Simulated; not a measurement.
# Geometry relaxation, with input and output: Ti₁₉PO₂₀ (part 1 of 5)

The run: geometry relaxation of Ti₁₉PO₂₀ (defect cell, 40 atoms in the cell). Method and program: DFT PBE, scalar-relativistic, plane waves, PAW, spin-polarised.

The structure derives from an entry of the Crystallography Open Database.

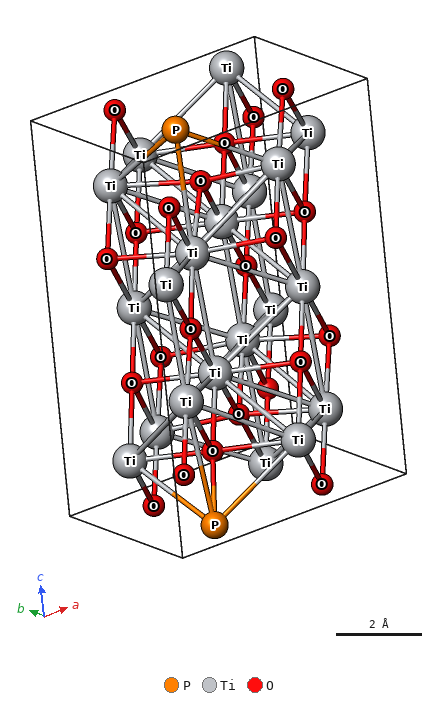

Fig. 1: The input geometry (ball-and-stick view of the cell of the calculation, seen slightly off an axis). An atom can appear more than once, as a periodic image.

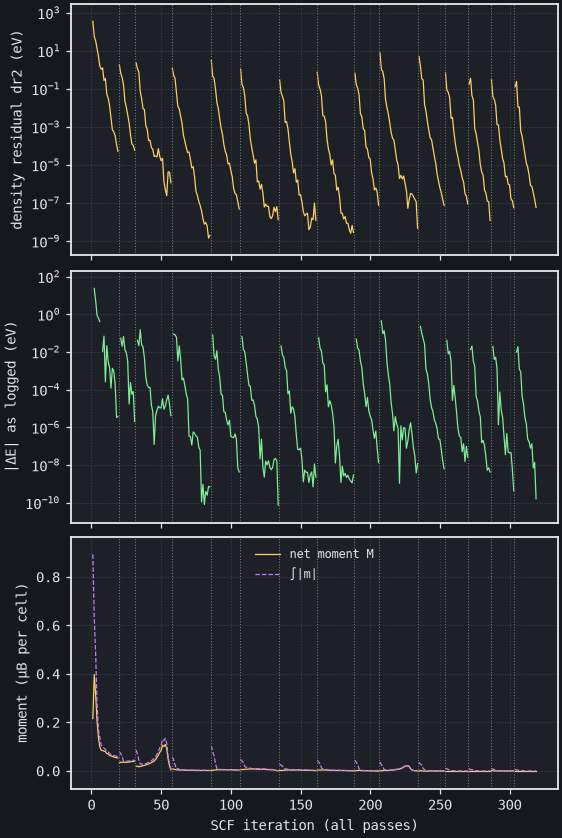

Fig. 2: Convergence of the self-consistent field: density residual dr2, size of the energy change and magnetic moment against the SCF iteration. The dotted lines part the SCF passes of the relaxation: geometry steps, rejected trials and re-solves on a re-selected basis. The 15 passes take 12 to 28 iterations each, 319 in all. The net moment goes from 0.2 to 0.0 μB per cell, and ∫|m| falls to zero.

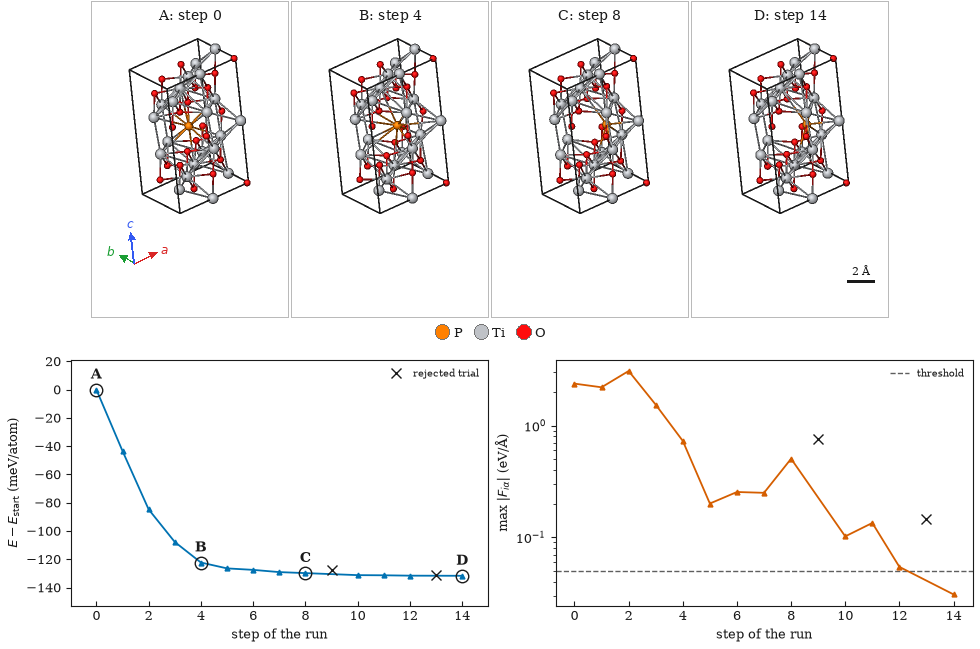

Fig. 3: Frames of the relaxation (ball-and-stick view of the cell of the calculation (origin shifted), seen slightly off an axis) above the curves, on which the letters mark them (the first geometry is step 0 here and step 1 in the log).

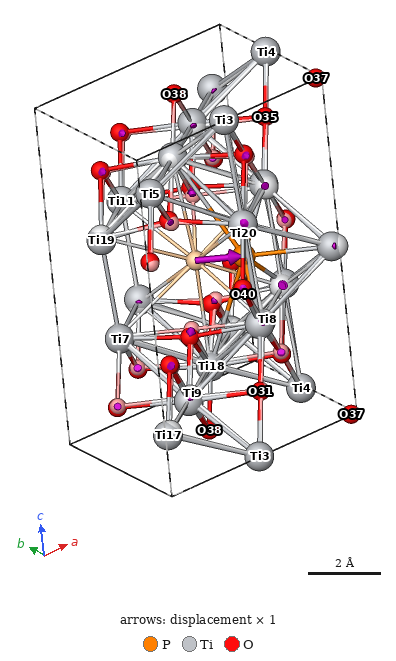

Fig. 4: Start (faint) and end (solid) with the displacements as pink arrows, at true length (ball-and-stick view of the cell of the calculation (origin shifted), seen slightly off an axis). After 14 geometry steps the energy has fallen by 132 meV per atom. The largest force component goes from 2.4 to 0.031 eV/Å. The line search rejected the trial steps at points 9, 13 (counted from 0) and went back. P1 moves most: 1.40 Å. Largest moves by element: P 1.40 Å, O 0.27 Å, Ti 0.26 Å. The lattice vectors keep their values. Distances before and after: P1–Ti2 4.049 → 2.530 Å, P1–Ti11 2.950 → 4.151 Å, P1–Ti15 2.928 → 4.077 Å, P1–Ti7 3.030 → 4.153 Å. New near contacts form: P1–Ti2 (4.05 → 2.53 Å). Near contacts open: P1–O29 (2.00 → 2.78 Å), P1–Ti11 (2.95 → 4.15 Å), P1–Ti15 (2.93 → 4.08 Å), P1–Ti19 (2.99 → 4.08 Å). Among the angles that change: Ti8–P1–Ti12 92.8° → 154.3°, Ti16–P1–Ti20 90.7° → 150.8°, Ti13–P1–Ti18 174.8° → 127.7°. (Atoms are counted from 1 in the order of the input.)

The input that produced these results follows, with the program's output.

### Input file
```yaml
crystal:
  lattice:
    - [-1.763556, 4.142, 5.58309]
    - [-1.763556, -4.142, 5.58309]
    - [7.576444, 0.0, 5.58309]
  atoms:
    - { symbol: P, position: [0.2663628909, 0.2437535542, 0.0009380636], spin: 0.5 }
    - { symbol: Ti, position: [0.75, 0.75, 0.0] }
    - { symbol: Ti, position: [0.25, 0.75, 0.5] }
    - { symbol: Ti, position: [0.75, 0.25, 0.5] }
    - { symbol: Ti, position: [0.914, 0.914, 0.336] }
    - { symbol: Ti, position: [0.414, 0.414, 0.336] }
    - { symbol: Ti, position: [0.917285392, 0.4182741204, 0.8360541064] }
    - { symbol: Ti, position: [0.4178452699, 0.9141009862, 0.8334737773] }
    - { symbol: Ti, position: [0.086, 0.086, 0.664] }
    - { symbol: Ti, position: [0.586, 0.586, 0.664] }
    - { symbol: Ti, position: [0.0859661194, 0.5788446798, 0.166079972] }
    - { symbol: Ti, position: [0.5872550265, 0.0819033465, 0.1650920942] }
    - { symbol: Ti, position: [0.1585757439, 0.1624387013, 0.3450308196] }
    - { symbol: Ti, position: [0.6633, 0.6633, 0.34] }
    - { symbol: Ti, position: [0.157882933, 0.6609449619, 0.8375331355] }
    - { symbol: Ti, position: [0.6555621399, 0.1616772969, 0.8398542258] }
    - { symbol: Ti, position: [0.8367, 0.8367, 0.66] }
    - { symbol: Ti, position: [0.3312348418, 0.3385532698, 0.6645836824] }
    - { symbol: Ti, position: [0.8363405533, 0.3361183744, 0.163156555] }
    - { symbol: Ti, position: [0.3370544406, 0.8384606533, 0.1578892489] }
    - { symbol: O, position: [0.0723046555, 0.0666784413, 0.1882369166], spin: 0.5 }
    - { symbol: O, position: [0.5715, 0.5715, 0.181] }
    - { symbol: O, position: [0.0715, 0.5715, 0.681] }
    - { symbol: O, position: [0.5715, 0.0715, 0.681] }
    - { symbol: O, position: [0.9285, 0.9285, 0.819] }
    - { symbol: O, position: [0.4361218948, 0.421216367, 0.8153588525], spin: 0.5 }
    - { symbol: O, position: [0.9285, 0.4285, 0.319] }
    - { symbol: O, position: [0.4285, 0.9285, 0.319] }
    - { symbol: O, position: [0.3284780785, 0.3275514538, 0.1659527495], spin: 0.5 }
    - { symbol: O, position: [0.827, 0.827, 0.165] }
    - { symbol: O, position: [0.327, 0.827, 0.665] }
    - { symbol: O, position: [0.827, 0.327, 0.665] }
    - { symbol: O, position: [0.673, 0.673, 0.835] }
    - { symbol: O, position: [0.174488074, 0.1754215219, 0.8307150029], spin: 0.5 }
    - { symbol: O, position: [0.673, 0.173, 0.335] }
    - { symbol: O, position: [0.173, 0.673, 0.335] }
    - { symbol: O, position: [0.75, 0.75, 0.5] }
    - { symbol: O, position: [0.25, 0.25, 0.5] }
    - { symbol: O, position: [0.75, 0.25, 0.0] }
    - { symbol: O, position: [0.25, 0.75, 0.0] }
magnetization:
  spin_polarized: true
basis:
  ecutwfc: 420
  fft_grid_basis: typed
kpoints:
  mp_grid: { grid: [2, 2, 2] }
hamiltonian:
  xc: pbe
  pseudopotentials: { kind: paw }
scf:
  occupations: { method: gaussian, width: 0.05 }
output:
  forces: true
  stress: false
  eigenvalues: false
  bader: false
  write_density: false
  volumetric_format: npy
  populations: true
relax:
  adjacent_minimum: "off"
  max_steps: 30
  f_tol: 0.05
```

Launch command:
```bash
dft run input.yaml --threads 4 --pin off --max-ram 10240MiB --backend cpu --events-out ev --progress --plain --runs-dir out
```

### Log
```
settings of this run that can trade accuracy for cost: output.eigenvalues: false. Do not mix this run's numbers with those of runs without the same settings; the input reference describes each key
Engine: dft, aarch64-unknown-linux-gnu
Pseudopotentials: kind: paw
Pseudopotential: P, paw, valence charge 5, recommended cutoff 420 eV (normal), P.paw
Pseudopotential: Ti, paw, valence charge 12, recommended cutoff 420 eV (normal), Ti.paw
Pseudopotential: O, paw, valence charge 6, recommended cutoff 420 eV (normal), O.paw
Functional definition: PBE
  parameter kappa = 0.804
  parameter beta = 0.06672455060314922
  exchange = pbe_x(kappa = kappa, mu = beta*pi^2/3)
  correlation = pbe_c(beta = beta)
Crystal: 40 atoms, lattice volume = 431.978 Å³
Basis set: ecut = 420 eV, 8403 PW (Γ), exchange–correlation on 96×96×128 points (8 copies of the dense FFT grid, shifted against one another)
Bands: 218, of which v1, the nominal top of the filled ones, is band 177 counted from 1 (176 counted from 0)
Symmetry: 1 space group operations
Space group: P1 (ITA 1), of the structure as read, at distance tolerance 7.6e-5 Å
Magnetic group: BNS 1.1 (UNI 1), of the structure as read, at distance tolerance 7.6e-5 Å
k-points: 8
Non-local potential: P, projectors of the file, l = 0: 2, l = 1: 2, l = 2: 2
Non-local potential: Ti, projectors of the file, l = 0: 3, l = 1: 2, l = 2: 3, l = 3: 1
Non-local potential: O, projectors of the file, l = 0: 2, l = 1: 2, l = 2: 1
PAW form: soft (Blöchl's): semilocal exchange-correlation on the pseudo side does not see the compensation charge
PAW one-centre angular grid: P, 110 points (default); XC on 64 Gauss nodes
PAW one-centre angular grid: Ti, 590 points (default); XC on 64 Gauss nodes
PAW one-centre angular grid: O, 110 points (default); XC on 64 Gauss nodes
Initial density: superposition of atomic densities (chi_scale 0.1, normalization cell, long waves kept (reshape's long-wave potential 0.36 eV rms))
Starting moments: Σ|m| = 2.5 μB on 5 of 40 sites
Initial wavefunctions: pseudopotential atomic-orbital guess
Functional: x = pbe(κ = 0.804, μ = 0.2195149727645171), c = pbe(β = 0.06672455060314922)
SCF iter   1: F=—  HF=-59672.381546 eV  |F-HF|=—  |Δ(HF+E_count)|=         —  Δρ=9.06e-2 (↑9.06e-2 ↓8.38e-2)  dr2=3.49e2  dr2_m=4.59e-1  M=0.216 μB ∫|m|=0.893 μB  β_m=0.30  ethr=3.10e-3  ⟨swp⟩=6.9  Hψ=13944  notcnv=0
Mixer restart at iter 1: flushing history
preconditioner: auto → Kerker (q_TF=auto, 2.638 Å⁻¹)  [metal: Δε(μ)=0.015 eV  Ē_g=8.257 eV  σ=0.050 eV  W_gap=0.17  n_scr=130 (ndim 8)  ℏωp=25.3 eV  f_vac=0.000  D(μ)=16.61/eV (n_scr^D=130)]
spin=Collinear: Kerker preconditioning applied to the charge; magnetization (m = ρ↑ − ρ↓) channel mixes plain (no charge-response kernel on spin).
SCF iter   2: F=—  HF=-59649.026197 eV  |F-HF|=—  |Δ(HF+E_count)|=    2.34e1  Δρ=4.10e-2 (↑4.10e-2 ↓3.58e-2)  dr2=5.50e1  dr2_m=2.90e-1  M=0.398 μB ∫|m|=0.631 μB  β_m=0.30  ethr=3.10e-3  ⟨swp⟩=3.0  Hψ=8894  notcnv=0  defer=491
SCF iter   3: F=—  HF=-59643.722606 eV  |F-HF|=—  |Δ(HF+E_count)|=    5.30e0  Δρ=2.29e-2 (↑2.29e-2 ↓2.12e-2)  dr2=3.32e1  dr2_m=1.93e-1  M=0.315 μB ∫|m|=0.483 μB  β_m=0.42  ethr=3.10e-3  ⟨swp⟩=3.5  Hψ=6085  notcnv=0  defer=476
SCF iter   4: F=—  HF=-59642.840108 eV  |F-HF|=—  |Δ(HF+E_count)|=   8.82e-1  Δρ=1.42e-2 (↑1.29e-2 ↓1.42e-2)  dr2=1.32e1  dr2_m=3.91e-2  M=0.206 μB ∫|m|=0.282 μB  β_m=0.48  ethr=3.10e-3  ⟨swp⟩=3.8  Hψ=5401  notcnv=1  defer=476
SCF iter   5: F=—  HF=-59642.225128 eV  |F-HF|=—  |Δ(HF+E_count)|=   6.15e-1  Δρ=1.22e-2 (↑1.22e-2 ↓1.21e-2)  dr2=5.11e0  dr2_m=6.59e-4  M=0.138 μB ∫|m|=0.169 μB  β_m=0.44  ethr=3.10e-3  ⟨swp⟩=3.5  Hψ=5571  notcnv=0  defer=516
SCF iter   6: F=—  HF=-59641.821649 eV  |F-HF|=—  |Δ(HF+E_count)|=   4.03e-1  Δρ=6.25e-3 (↑6.25e-3 ↓6.12e-3)  dr2=1.59e0  dr2_m=1.36e-3  M=0.099 μB ∫|m|=0.140 μB  β_m=0.57  ethr=1.45e-3  ⟨swp⟩=2.7  Hψ=4150  notcnv=0  defer=520
SCF iter   7: F=—  HF=-59642.038838 eV  |F-HF|=—  |Δ(HF+E_count)|=         —  Δρ=4.64e-3 (↑4.64e-3 ↓4.60e-3)  dr2=1.06e0  dr2_m=1.72e-4  M=0.085 μB ∫|m|=0.106 μB  β_m=0.57  ethr=4.50e-4  ⟨swp⟩=3.4  Hψ=5016  notcnv=0  defer=520
Mixer restart at iter 7: flushing history
SCF iter   8: F=—  HF=-59642.028092 eV  |F-HF|=—  |Δ(HF+E_count)|=   1.07e-2  Δρ=5.56e-3 (↑5.56e-3 ↓5.53e-3)  dr2=1.25e0  dr2_m=6.97e-5  M=0.084 μB ∫|m|=0.098 μB  β_m=0.48  ethr=3.01e-4  ⟨swp⟩=2.9  Hψ=4379  notcnv=0  defer=520
SCF iter   9: F=—  HF=-59641.959506 eV  |F-HF|=—  |Δ(HF+E_count)|=   6.86e-2  Δρ=2.10e-3 (↑2.09e-3 ↓2.10e-3)  dr2=2.77e-1  dr2_m=4.64e-5  M=0.082 μB ∫|m|=0.094 μB  β_m=0.49  ethr=3.01e-4  ⟨swp⟩=2.2  Hψ=4100  notcnv=0  defer=520
SCF iter  10: F=—  HF=-59641.959763 eV  |F-HF|=—  |Δ(HF+E_count)|=   2.57e-4  Δρ=2.81e-3 (↑2.81e-3 ↓2.79e-3)  dr2=3.45e-1  dr2_m=1.43e-5  M=0.080 μB ∫|m|=0.089 μB  β_m=0.45  ethr=7.84e-5  ⟨swp⟩=2.1  Hψ=3907  notcnv=0  defer=520
SCF iter  11: F=—  HF=-59641.938372 eV  |F-HF|=—  |Δ(HF+E_count)|=   2.14e-2  Δρ=9.53e-4 (↑9.37e-4 ↓9.53e-4)  dr2=5.17e-2  dr2_m=7.07e-6  M=0.072 μB ∫|m|=0.082 μB  β_m=0.55  ethr=7.84e-5  ⟨swp⟩=2.0  Hψ=3944  notcnv=0  defer=520
SCF iter  12: F=—  HF=-59641.941500 eV  |F-HF|=—  |Δ(HF+E_count)|=   3.13e-3  Δρ=8.48e-4 (↑8.47e-4 ↓8.48e-4)  dr2=3.25e-2  dr2_m=2.86e-6  M=0.070 μB ∫|m|=0.079 μB  β_m=0.62  ethr=1.46e-5  ⟨swp⟩=2.0  Hψ=3802  notcnv=0  defer=520
SCF iter  13: F=—  HF=-59641.940035 eV  |F-HF|=—  |Δ(HF+E_count)|=   1.46e-3  Δρ=6.19e-4 (↑6.19e-4 ↓6.19e-4)  dr2=1.33e-2  dr2_m=1.94e-6  M=0.064 μB ∫|m|=0.071 μB  β_m=0.55  ethr=9.20e-6  ⟨swp⟩=2.8  Hψ=4814  notcnv=0  defer=520
SCF iter  14: F=—  HF=-59641.940154 eV  |F-HF|=—  |Δ(HF+E_count)|=   1.19e-4  Δρ=3.37e-4 (↑3.33e-4 ↓3.37e-4)  dr2=3.01e-3  dr2_m=1.31e-6  M=0.062 μB ∫|m|=0.068 μB  β_m=0.53  ethr=3.77e-6  ⟨swp⟩=1.9  Hψ=3928  notcnv=0  defer=520
SCF iter  15: F=—  HF=-59641.941490 eV  |F-HF|=—  |Δ(HF+E_count)|=   1.34e-3  Δρ=1.87e-4 (↑1.74e-4 ↓1.87e-4)  dr2=7.13e-4  dr2_m=8.51e-7  M=0.060 μB ∫|m|=0.067 μB  β_m=0.63  ethr=8.52e-7  ⟨swp⟩=2.0  Hψ=3807  notcnv=0  defer=520
SCF iter  16: F=—  HF=-59641.942427 eV  |F-HF|=—  |Δ(HF+E_count)|=   9.37e-4  Δρ=1.35e-4 (↑1.31e-4 ↓1.35e-4)  dr2=5.47e-4  dr2_m=4.93e-7  M=0.058 μB ∫|m|=0.064 μB  β_m=0.62  ethr=2.02e-7  ⟨swp⟩=2.9  Hψ=4843  notcnv=0  defer=520
SCF iter  17: F=—  HF=-59641.942622 eV  |F-HF|=—  |Δ(HF+E_count)|=   1.96e-4  Δρ=1.00e-4 (↑1.00e-4 ↓9.78e-5)  dr2=3.53e-4  dr2_m=3.51e-7  M=0.056 μB ∫|m|=0.062 μB  β_m=0.52  ethr=1.55e-7  ⟨swp⟩=2.8  Hψ=4802  notcnv=0  defer=520
SCF iter  18: F=—  HF=-59641.942626 eV  |F-HF|=—  |Δ(HF+E_count)|=   3.35e-6  Δρ=5.26e-5 (↑5.11e-5 ↓5.26e-5)  dr2=1.18e-4  dr2_m=2.75e-7  M=0.055 μB ∫|m|=0.061 μB  β_m=0.66  ethr=9.99e-8  ⟨swp⟩=2.2  Hψ=4850  notcnv=0  defer=520
SCF iter  19: F=-59641.942590 eV  HF=-59641.942630 eV  |F-HF|=3.94e-5  |Δ(HF+E_count)|=   3.69e-6  Δρ=3.66e-5 (↑3.66e-5 ↓3.51e-5)  dr2=5.18e-5  dr2_m=2.14e-7  M=0.053 μB ∫|m|=0.058 μB  ethr=1.77e-8  ⟨swp⟩=2.0  Hψ=8789  notcnv=0
SCF 1 converged in 19 iterations: F = -59641.942590 eV  dr2 = 5.18e-5
  greatest PAW one-centre occupation: 0.999 electrons in one spin orbital (limit 2), on the Ti atom at site 4 (counted from 0), in its partial waves of l = 0
relax step   1: F+E_penalty+E_count = -59641.94259013 eV  Δ(F+E_penalty+E_count) = +0.000e0 eV  max|allowed force component| = 2.381e0 eV/Å  Δτ_max = 0.0000 Å  (19 SCF iters, dr2 threshold 6.25e-5 eV, accepted)
Initial density: handed on by an earlier stage of this run
Starting moments: Σ|m| = 2.5 μB on 5 of 40 sites; this step starts from the density that it was given
Initial wavefunctions: those handed on with the density
iter 1 solved again at ethr=5.08e-4 eV; its pass at ethr=3.10e-3 eV (dr2=1.79e0 eV) is discarded
```

Run time: the run behind this (40 atoms in its input) took 37 min of wall time on 4 threads of Arm Neoverse N1, with a peak memory of 2.8 GiB. The host was shared, so the time is rough. The program was a development build.
